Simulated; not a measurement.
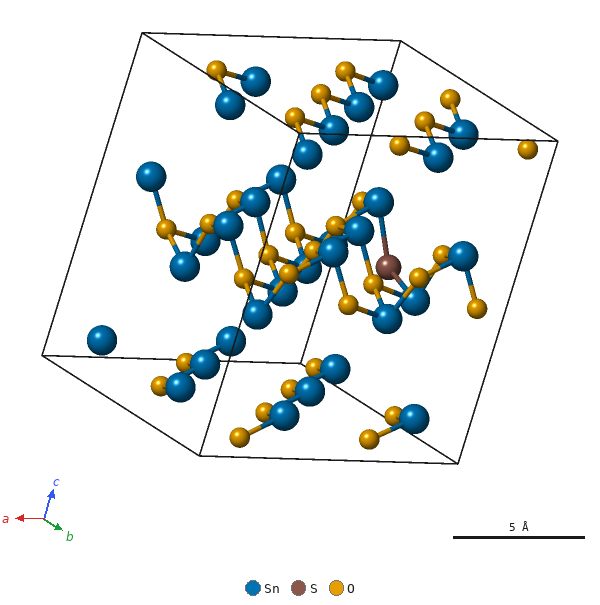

**Figure 1.** The structure (ball-and-stick view of the cell of the calculation, seen at an oblique angle). An atom can appear more than once, as a periodic image. Near neighbours in the periodic cell (some may lie outside the picture): Sn has 3 O at 2.13 to 2.18 Å; Sn has 2 O at 2.13 to 2.19 Å and 1 S at 2.58 Å; S has 3 Sn at 2.58 Å; O has 3 Sn at 2.13 to 2.19 Å.

## Sn32SO31: single-point calculation (part 1 of 2)

System: Sn32SO31 (defect cell, 64 atoms in the cell).
Method: DFT PBE, scalar-relativistic, plane waves, PAW, spin-polarised.

The structure derives from a Materials Project entry.

Input file:
```yaml
crystal:
  lattice:
    - [-6.71001, 0.0, -8.44394]
    - [-6.71001, 0.0, 8.44394]
    - [6.71001, 11.348208, 0.0]
  atoms:
    - { symbol: Sn, position: [0.9215855806, 0.1848391104, 0.1063925706] }
    - { symbol: Sn, position: [0.9331287323, 0.6827690094, 0.6157306102] }
    - { symbol: Sn, position: [0.4294120831, 0.1887585017, 0.1170876504] }
    - { symbol: Sn, position: [0.9279586478, 0.1855178352, 0.6134674212] }
    - { symbol: Sn, position: [0.6823580058, 0.4386775011, 0.6197879528] }
    - { symbol: Sn, position: [0.4279890039, 0.6855263205, 0.6133262547] }
    - { symbol: Sn, position: [0.9283891516, 0.6876922248, 0.1170763776] }
    - { symbol: Sn, position: [0.6782716056, 0.9389458361, 0.1137880034] }
    - { symbol: Sn, position: [0.4292594038, 0.1886634432, 0.6177612556] }
    - { symbol: Sn, position: [0.2001856801, 0.4273835748, 0.627392641], spin: 0.2 }
    - { symbol: Sn, position: [0.6797220955, 0.4362662451, 0.1159404308] }
    - { symbol: Sn, position: [0.4282656135, 0.6888104945, 0.1170305558] }
    - { symbol: Sn, position: [0.1767229965, 0.939189938, 0.1158712773] }
    - { symbol: Sn, position: [0.6829822477, 0.9361527152, 0.6190042531] }
    - { symbol: Sn, position: [0.174892502, 0.4355647582, 0.1137988464] }
    - { symbol: Sn, position: [0.1812511196, 0.937555048, 0.619699945] }
    - { symbol: Sn, position: [0.0653985216, 0.0661786094, 0.3855320803] }
    - { symbol: Sn, position: [0.0629449895, 0.5748379008, 0.8865095629] }
    - { symbol: Sn, position: [0.5601969541, 0.0694509978, 0.3876270107] }
    - { symbol: Sn, position: [0.0638428373, 0.0691488549, 0.8818640162] }
    - { symbol: Sn, position: [0.8104735142, 0.3237892787, 0.8816947879] }
    - { symbol: Sn, position: [0.5636683393, 0.5737998736, 0.8871359477] }
    - { symbol: Sn, position: [0.065392299, 0.5940011247, 0.3780715009], spin: 0.2 }
    - { symbol: Sn, position: [0.8157174713, 0.8201433554, 0.3867955148] }
    - { symbol: Sn, position: [0.5579485911, 0.0713034961, 0.8817175758] }
    - { symbol: Sn, position: [0.3133705864, 0.3235029898, 0.8871378257] }
    - { symbol: Sn, position: [0.7842133829, 0.312816194, 0.3781067053], spin: 0.2 }
    - { symbol: Sn, position: [0.5668066932, 0.5712376442, 0.3868045256] }
    - { symbol: Sn, position: [0.3183146352, 0.8276061675, 0.3875566114] }
    - { symbol: Sn, position: [0.8127731072, 0.8180433439, 0.8818563073] }
    - { symbol: Sn, position: [0.3194945787, 0.3201870605, 0.3854121664] }
    - { symbol: Sn, position: [0.3117092227, 0.8236314074, 0.8865241714] }
    - { symbol: S, position: [0.043363146, 0.3683207954, 0.4115679834], spin: 0.2 }
    - { symbol: O, position: [0.0381661411, 0.9065806854, 0.9447051034] }
    - { symbol: O, position: [0.5469900694, 0.4092019847, 0.4497874649] }
    - { symbol: O, position: [0.0361676921, 0.4093929435, 0.9449889428] }
    - { symbol: O, position: [0.7882675998, 0.6575556887, 0.947079678] }
    - { symbol: O, position: [0.5356144006, 0.9088876953, 0.9449964716] }
    - { symbol: O, position: [0.0406854732, 0.9027903896, 0.4496499638] }
    - { symbol: O, position: [0.7830798223, 0.1517899545, 0.4436646354] }
    - { symbol: O, position: [0.5381495192, 0.4106867215, 0.9487929511] }
    - { symbol: O, position: [0.2880889068, 0.6598074034, 0.947845754] }
    - { symbol: O, position: [0.7917030387, 0.6564136913, 0.4479424866] }
    - { symbol: O, position: [0.5422030557, 0.9086049883, 0.4506244061] }
    - { symbol: O, position: [0.2899710401, 0.1572368355, 0.447023442] }
    - { symbol: O, position: [0.7815841681, 0.1553127931, 0.936841772] }
    - { symbol: O, position: [0.291904143, 0.6607574072, 0.4435747151] }
    - { symbol: O, position: [0.289546076, 0.1588523862, 0.9470840997] }
    - { symbol: O, position: [0.8381483282, 0.959887292, 0.0484397654] }
    - { symbol: O, position: [0.8439226755, 0.4581763655, 0.5538504822] }
    - { symbol: O, position: [0.3425592807, 0.9639045387, 0.0562025839] }
    - { symbol: O, position: [0.8444392686, 0.9609593246, 0.5555506663] }
    - { symbol: O, position: [0.592621364, 0.2132008032, 0.556994895] }
    - { symbol: O, position: [0.3607796487, 0.4610696484, 0.5605660368] }
    - { symbol: O, position: [0.8409988337, 0.4612088109, 0.0526177411] }
    - { symbol: O, position: [0.5917787602, 0.7144712248, 0.055385359] }
    - { symbol: O, position: [0.3439757895, 0.9645085786, 0.5569517821] }
    - { symbol: O, position: [0.0996840491, 0.2000756355, 0.5606965875] }
    - { symbol: O, position: [0.5914598314, 0.2116920473, 0.0526452307] }
    - { symbol: O, position: [0.3409601533, 0.4636514917, 0.0553910612] }
    - { symbol: O, position: [0.0923341854, 0.713668582, 0.0561911149] }
    - { symbol: O, position: [0.5947519735, 0.7113127374, 0.5555456062] }
    - { symbol: O, position: [0.0886144119, 0.2103408668, 0.0484697377] }
    - { symbol: O, position: [0.0958515849, 0.7100277906, 0.5538796968] }
magnetization:
  spin_polarized: true
basis:
  ecutwfc: 420
  fft_grid_basis: typed
kpoints:
  mp_grid: { grid: [1, 1, 1] }
hamiltonian:
  xc: pbe
  pseudopotentials: { kind: paw }
scf:
  occupations: { method: gaussian, width: 0.05 }
output:
  forces: true
  stress: false
  eigenvalues: true
  bader: true
  write_density: true
  volumetric_format: npy
  populations: true
```

Command:
```bash
dft run input.yaml --threads 8 --pin off --max-ram 16384MiB --backend cpu --events-out ev --progress --plain --runs-dir out
```

Log:
```
Engine: dft, aarch64-unknown-linux-gnu
Pseudopotentials: kind: paw
Pseudopotential: Sn, paw, valence charge 14, recommended cutoff 420 eV (normal), Sn.paw
Pseudopotential: S, paw, valence charge 6, recommended cutoff 420 eV (normal), S.paw
Pseudopotential: O, paw, valence charge 6, recommended cutoff 420 eV (normal), O.paw
Functional definition: PBE
  parameter kappa = 0.804
  parameter beta = 0.06672455060314922
  exchange = pbe_x(kappa = kappa, mu = beta*pi^2/3)
  correlation = pbe_c(beta = beta)
Crystal: 64 atoms, lattice volume = 1285.954 Å³
Basis set: ecut = 420 eV, 25067 PW (Γ), exchange–correlation on 150×150×180 points (8 copies of the dense FFT grid, shifted against one another)
Bands: 385, of which v1, the nominal top of the filled ones, is band 320 counted from 1 (319 counted from 0)
Symmetry: 1 space group operations
Space group: P1 (ITA 1), of the structure as read, at distance tolerance 1.1e-4 Å
Magnetic group: BNS 1.1 (UNI 1), of the structure as read, at distance tolerance 1.1e-4 Å
k-points: 1
Non-local potential: Sn, projectors of the file, l = 0: 2, l = 1: 2, l = 2: 2, l = 3: 2
Non-local potential: S, projectors of the file, l = 0: 2, l = 1: 2, l = 2: 2
Non-local potential: O, projectors of the file, l = 0: 2, l = 1: 2, l = 2: 1
PAW form: soft (Blöchl's): semilocal exchange-correlation on the pseudo side does not see the compensation charge
PAW one-centre angular grid: Sn, 590 points (default); XC on 64 Gauss nodes
PAW one-centre angular grid: S, 110 points (default); XC on 64 Gauss nodes
PAW one-centre angular grid: O, 110 points (default); XC on 64 Gauss nodes
Initial density: superposition of atomic densities (chi_scale 0.1, normalization cell, long waves kept (reshape's long-wave potential 0.41 eV rms))
Starting moments: Σ|m| = 0.8 μB on 4 of 64 sites
Initial wavefunctions: pseudopotential atomic-orbital guess
Functional: x = pbe(κ = 0.804, μ = 0.2195149727645171), c = pbe(β = 0.06672455060314922)
SCF iter   1: F=—  HF=-211275.768357 eV  |F-HF|=—  |Δ(HF+E_count)|=         —  Δρ=2.43e-2 (↑2.34e-2 ↓2.43e-2)  dr2=4.02e1  dr2_m=8.62e-2  M=0.000 μB ∫|m|=0.075 μB  β_m=0.30  ethr=3.10e-3  ⟨swp⟩=6.0  Hψ=3266  notcnv=0
preconditioner: auto → Resta (q_TF=auto, 2.429 Å⁻¹)  ε∞=3.1  [insulator: Δε(μ)=1.682 eV  Ē_g=17.969 eV  σ=0.050 eV  W_gap=1.00  n_scr=318 (ndim 8)  ℏωp=26.2 eV  f_vac=0.000  D(μ)=0.00/eV (n_scr^D=0)  ε∞_Penn≈3.1]
spin=Collinear: Resta preconditioning applied to the charge; magnetization (m = ρ↑ − ρ↓) channel mixes plain (no charge-response kernel on spin).
SCF iter   2: F=—  HF=-211268.861463 eV  |F-HF|=—  |Δ(HF+E_count)|=    6.91e0  Δρ=1.50e-2 (↑1.44e-2 ↓1.50e-2)  dr2=1.44e1  dr2_m=4.28e-2  M=0.000 μB ∫|m|=0.056 μB  β_m=0.30  ethr=3.10e-3  ⟨swp⟩=4.0  Hψ=1543  notcnv=0  defer=114
SCF iter   3: F=—  HF=-211265.547163 eV  |F-HF|=—  |Δ(HF+E_count)|=    3.31e0  Δρ=6.11e-3 (↑5.94e-3 ↓6.11e-3)  dr2=1.83e0  dr2_m=2.13e-2  M=0.000 μB ∫|m|=0.043 μB  β_m=0.30  ethr=2.25e-3  ⟨swp⟩=4.0  Hψ=1326  notcnv=0  defer=114
SCF iter   4: F=—  HF=-211265.356463 eV  |F-HF|=—  |Δ(HF+E_count)|=   1.91e-1  Δρ=3.03e-3 (↑3.03e-3 ↓2.94e-3)  dr2=3.13e-1  dr2_m=1.06e-2  M=0.000 μB ∫|m|=0.033 μB  β_m=0.30  ethr=2.86e-4  ⟨swp⟩=4.0  Hψ=1548  notcnv=0  defer=118
SCF iter   5: F=—  HF=-211265.381230 eV  |F-HF|=—  |Δ(HF+E_count)|=   2.48e-2  Δρ=1.03e-3 (↑1.01e-3 ↓1.03e-3)  dr2=2.67e-2  dr2_m=5.32e-3  M=0.000 μB ∫|m|=0.025 μB  β_m=0.30  ethr=4.90e-5  ⟨swp⟩=2.0  Hψ=1304  notcnv=0  defer=118
SCF iter   6: F=—  HF=-211265.392979 eV  |F-HF|=—  |Δ(HF+E_count)|=   1.17e-2  Δρ=6.54e-4 (↑6.50e-4 ↓6.54e-4)  dr2=6.04e-3  dr2_m=2.67e-3  M=0.000 μB ∫|m|=0.020 μB  β_m=0.30  ethr=4.17e-6  ⟨swp⟩=2.0  Hψ=910  notcnv=0  defer=118
SCF iter   7: F=—  HF=-211265.397535 eV  |F-HF|=—  |Δ(HF+E_count)|=   4.56e-3  Δρ=4.02e-4 (↑4.02e-4 ↓3.89e-4)  dr2=1.11e-3  dr2_m=1.34e-3  M=0.000 μB ∫|m|=0.015 μB  β_m=0.30  ethr=9.44e-7  ⟨swp⟩=3.0  Hψ=1292  notcnv=0  defer=118
Mixer restart at iter 7: flushing history
spin-set hold released at iteration 7 (site moments contracting): the magnetisation degrees of freedom join the quasi-Newton model from the next iteration; the mixer history was flushed
SCF iter   8: F=—  HF=-211265.398231 eV  |F-HF|=—  |Δ(HF+E_count)|=   6.96e-4  Δρ=2.88e-4 (↑2.88e-4 ↓2.78e-4)  dr2=6.03e-4  dr2_m=6.76e-4  M=0.000 μB ∫|m|=0.012 μB  β_m=0.65  ethr=1.73e-7  ⟨swp⟩=1.5  Hψ=721  notcnv=0  defer=118
SCF iter   9: F=—  HF=-211265.399478 eV  |F-HF|=—  |Δ(HF+E_count)|=   1.25e-3  Δρ=3.32e-5 (↑3.32e-5 ↓2.62e-5)  dr2=4.33e-5  dr2_m=2.30e-6  M=0.000 μB ∫|m|=0.003 μB  β_m=0.69  ethr=9.42e-8  ⟨swp⟩=2.0  Hψ=1061  notcnv=0  defer=118
SCF iter  10: F=—  HF=-211265.400224 eV  |F-HF|=—  |Δ(HF+E_count)|=   7.46e-4  Δρ=1.42e-5 (↑1.15e-5 ↓1.42e-5)  dr2=9.03e-6  dr2_m=4.13e-7  M=0.000 μB ∫|m|=0.001 μB  β_m=0.83  ethr=6.77e-9  ⟨swp⟩=2.0  Hψ=1188  notcnv=0  defer=118
SCF iter  11: F=—  HF=-211265.400236 eV  |F-HF|=—  |Δ(HF+E_count)|=   1.24e-5  Δρ=9.15e-6 (↑9.15e-6 ↓8.23e-6)  dr2=4.16e-6  dr2_m=2.05e-8  M=0.000 μB ∫|m|=0.000 μB  β_m=0.75  ethr=1.41e-9  ⟨swp⟩=2.0  Hψ=972  notcnv=0  defer=118
SCF iter  12: F=—  HF=-211265.400237 eV  |F-HF|=—  |Δ(HF+E_count)|=   3.01e-7  Δρ=4.59e-6 (↑4.43e-6 ↓4.59e-6)  dr2=1.10e-6  dr2_m=1.49e-9  M=0.000 μB ∫|m|=0.000 μB  β_m=0.62  ethr=6.51e-10  ⟨swp⟩=2.0  Hψ=970  notcnv=0  defer=118
SCF iter  13: F=—  HF=-211265.400237 eV  |F-HF|=—  |Δ(HF+E_count)|=   1.44e-7  Δρ=8.20e-7 (↑8.20e-7 ↓8.02e-7)  dr2=2.26e-8  dr2_m=1.03e-9  M=0.000 μB ∫|m|=0.000 μB  β_m=0.79  ethr=1.56e-11  ⟨swp⟩=11.0  Hψ=4230  notcnv=0
SCF iter  14: F=-211265.400237 eV  HF=-211265.400237 eV  |F-HF|=1.63e-8  |Δ(HF+E_count)|=   1.41e-8  Δρ=6.36e-7 (↑6.31e-7 ↓6.36e-7)  dr2=2.01e-8  dr2_m=9.03e-11  M=0.000 μB ∫|m|=0.000 μB  ethr=3.53e-12  ⟨swp⟩=3.0  Hψ=1674  notcnv=0
SCF 1 converged in 14 iterations: F = -211265.400237 eV  dr2 = 2.01e-8
  greatest PAW one-centre occupation: 0.993 electrons in one spin orbital (limit 2), on the Sn atom at site 16 (counted from 0), in its partial waves of l = 2
```

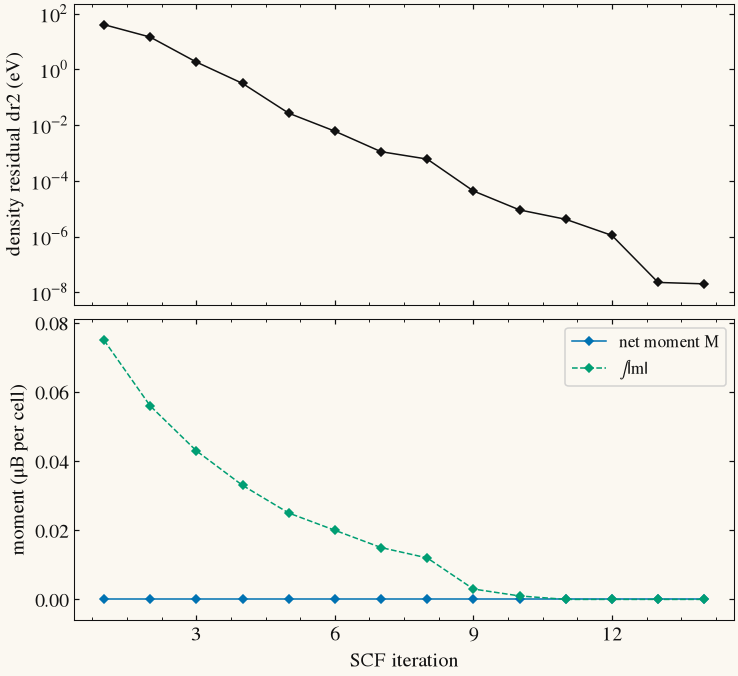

**Figure 2.** Convergence of the self-consistent field: density residual dr2 and magnetic moment against the SCF iteration. The residual falls at every step. The net moment stays at 0.0 μB per cell, and ∫|m| falls to zero.

```
WARN: the starting moments were not kept: the SCF closed with an absolute magnetisation of 1.6e-5 μB, where they sum to 0.8 μB in size (4 sites). That is at most 0.1 of that sum. Measured as dr2_m measures the in/out step, that magnetisation stands 1.0e-11 eV from none, at or under the dr2_threshold of 1.0e-7 eV: it is no larger than a step whose dr2_m would equal this threshold. The system may hold no moment; this SCF shows only that its start led to no more than that. To try another start: raise the starting moments (crystal.atoms[].spin, magnetization.per_species, magnetization.initial_magnetization, or on a non-collinear deck that types none of these the spinor_matrix: blocks that start its atoms; where the total moment is fixed, keep their sum and leave initial_magnetization as it is; typed ones take the place of any that the run laid by itself, positive ones on a crystal's lanthanoids without a Hubbard term where scf.initial_density.shell_occupations: [] is typed) or, if the notice of its spin-set hold's release reads "site moments contracting" or "site moments show no strong build", lengthen the hold (scf.mixing.spin_hold: { on: { confirm: 4 } }). Each may lead to a state that holds a moment. A second SCF, from the converged charge density, with the starting moments and any scf.initial_density.shell_occupations laid on it anew, would have followed, and was not run: the deck does not ask for one (magnetization.retry_lost_moments is false, the default). To let it run, set magnetization.retry_lost_moments: true and run the deck again, where that key's refused combinations let it; where memory then withholds it, that run's warning says so.
SCF converged after 14 iterations
Magnetization: 0.0000 μB (320.0000 up, 320.0000 down)
Absolute magnetization: 0.0000 μB (∫|ρ↑−ρ↓|, with the PAW one-centre terms)
Spin contamination: 0.0000 ħ² per cell (⟨S²⟩ above its minimum at these occupations)
Per-site moments (μB) at R_I (Å): [(-7.44184820639957e-9, 0.8820511748435022), (-1.2043848672614581e-8, 0.8817928795742097), (-1.2655923428539946e-8, 0.8831792694438151), (-9.518025285978922e-9, 0.884476766098624), (-5.624350122429663e-9, 0.8772311147452541), (-9.655047380479823e-9, 0.8845201603411518), (-1.3166296966846893e-8, 0.8831883902846798), (-6.5829872827425724e-9, 0.8821854619714028), (-1.9228940011977437e-9, 0.8831438651879037), (2.8848145305892917e-8, 0.9027180868048594), (-1.9943670129758797e-8, 0.8805925534905131), (-3.0232319976859564e-9, 0.8815758354623288), (-2.8939907110716194e-9, 0.8821491757306416), (-1.255516513952502e-9, 0.8813763132786425), (-6.713469704103377e-9, 0.8821908114335266), (-5.5974581121499374e-9, 0.8773130932419042), (-2.282632428425734e-8, 0.89056338630665), (-7.375495689627439e-9, 0.8810475990934077), (-4.529585308846586e-9, 0.8827790301277252), (-1.2935906551540527e-9, 0.8790274843360345), (-4.570909562420052e-9, 0.8825396579901784), (5.818754039876688e-10, 0.879788246235709), (2.0988214750040953e-8, 0.8790423357247342), (-4.936762516788242e-9, 0.8811881133908767), (-4.550891779851131e-9, 0.8825346233263941), (6.571054391431152e-10, 0.8798010965799996), (2.059935632941214e-8, 0.8788595830081647), (-4.9697800294230205e-9, 0.8811836760239641), (-4.4220729997972315e-9, 0.8827665716623029), (-1.3321838253267883e-9, 0.8790125974553639), (-2.28803556617281e-8, 0.8905004859717949), (-7.686232745937763e-9, 0.8810063902259526), (-3.8892673632943554e-6, 1.0646296551250958), (-1.502678080218606e-8, 0.8821491757306416), (2.9110631920133052e-8, 0.8772311147452541), (-1.9213604374499817e-8, 0.8821908114335266), (-6.149012263756477e-8, 0.8831883902846798), (-2.2064626124391033e-8, 0.8821854619714028), (3.0479422673056714e-8, 0.8773130932419042), (1.1118945627974283e-7, 0.884476766098624), (1.1478713834053507e-7, 0.8805925534905131), (-7.505797511924782e-9, 0.8815758354623288), (4.455477927045165e-9, 0.8817928795742097), (4.072418022419755e-10, 0.8813763132786425), (-1.8386485500639044e-8, 0.8831438651879037), (5.104217392517045e-8, 0.8820511748435022), (1.1065384737712214e-7, 0.8845201603411518), (-6.174095202954963e-8, 0.8831792694438151), (5.616564477374297e-9, 0.8790125974553639), (2.234902738096886e-7, 0.8788595830081647), (1.1096318154600466e-8, 0.8810063902259526), (7.610182325917377e-9, 0.8811881133908767), (-1.0722253295823148e-8, 0.8827790301277252), (1.5934133367041193e-7, 0.8905004859717949), (8.07186948384275e-9, 0.8825396579901784), (9.787717950570035e-10, 0.879788246235709), (-1.2250139523806263e-8, 0.8827665716623029), (1.6268870933963243e-7, 0.89056338630665), (1.2470502706485486e-8, 0.8825346233263941), (6.750531628598172e-10, 0.8798010965799996), (1.0672286586273786e-8, 0.8810475990934077), (7.844393059591357e-9, 0.8811836760239641), (2.1932333703836085e-9, 0.8790274843360345), (2.257640909303052e-7, 0.8790423357247342)]
Free energy (F): -211265.400237 eV
Harris-Foulkes:  -211265.400237 eV  (|F-HF|=1.63e-8)
Internal energy: -211265.400237 eV  (E = F + TS)
E sigma→0 (E₀):  -211265.400237 eV
Fermi energy:    8.282412 eV
--- Per-component energies (eV) ---
  E_band       = -4004.451311
  E_kinetic    = 11470.303232
  E_local      = -47969.666367  (includes V_loc(G=0)·N_el)
  E_nonlocal   = 489.273883
  E_hartree    = 25259.883814
  E_xc         = -14618.015600
  E_vxc        = -6062.878002  (∫ρ·V_xc dr)
  E_paw        = -137846.260240  (= ΣΔE_a)
  E_vpaw       = -12451.311792  (= ΣTr[D̂ρ^β])
  E_aug_tail   = 0.074708  (compensation charges beyond the density's cutoff)
  E_ewald      = -48050.993667
  E_smearing   = -0.000000  (= −TS)
  E_closure    = -0.000000  (closes the sum)
  Σ components = -211265.400237   (vs F -211265.400237, Δ=0.00e0)
```

Timing: the run behind this (64 atoms in its input) took 1.7 min on 8 threads of Arm Neoverse V1, with a peak memory of 2.9 GiB. The host was shared, so the time is rough. The program was a development build.
